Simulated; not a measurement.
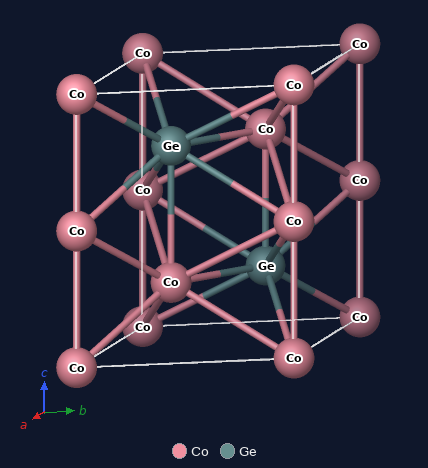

Ball-and-stick representation of a periodic structure, projected slightly off an axis. The edges of the conventional unit cell are marked. Cell: a = 3.95 Å, b = 3.95 Å, c = 4.93 Å, α = 90.00°, β = 90.00°, γ = 120.00°.

Origin of the cell: a structure listed in the Materials Project. Earlier steps of the study, as a rule a relaxation of our own, may have changed the cell and positions, so they can lie some per cent off the listed ones. It was run through an electronic-structure code as a DFT input.

Describe the crystal.

Answer. The stoichiometry is Co₂Ge. The structure has P6_3/mmc (No. 194) symmetry and a primitive hexagonal lattice. It belongs to the family called Ni₂In type. Cell content 4 Co, 2 Ge; Z = 2. The Ge atoms are each bonded to eleven Co at about 2.3 to 2.6 Å. Co takes two kinds of site: 2d with six Co and five Ge (about 2.6 Å to Co, 2.3 to 2.5 Å to Ge); 2a with eight Co and six Ge (about 2.5 to 2.6 Å to Co, 2.6 Å to Ge). The bonds build a three-dimensional framework.

Setup: unnamed code, DFT PBEsol, scalar-relativistic, plane waves, PAW; 420 eV cutoff, k-points on a 12×12×8 grid, Gaussian smearing of 0.1 eV, no spin polarisation (a spin-restricted run, not always the ground state).

Is the electronic structure metallic or gapped?

Answer. No gap: in this calculation bands cross the Fermi level.

What charge does Bader's analysis assign to each element?

Answer. Co -0.22 to +0.02 e; Ge +0.19 e.

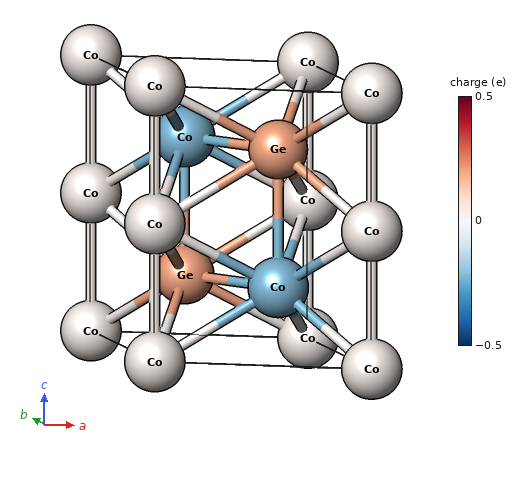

The atoms coloured by those charges. The run's cell of 6 atoms is drawn.

Is this the optimised geometry for these settings?

Answer. Yes. All forces vanish to within 0.01 eV/Å. The pressure is 0.0 GPa, close to zero.

Run time: a run of the PBEsol single point behind this (6 atoms in its input) took 4.1 min of wall time on one thread of Arm Neoverse N1, with a peak memory of 0.81 GiB. Command: `dft run input.yaml --threads 1 --pin off --max-ram 2560MiB --backend cpu --events-out ev --progress --plain --runs-dir out`. The host was shared, and the program was a development build.
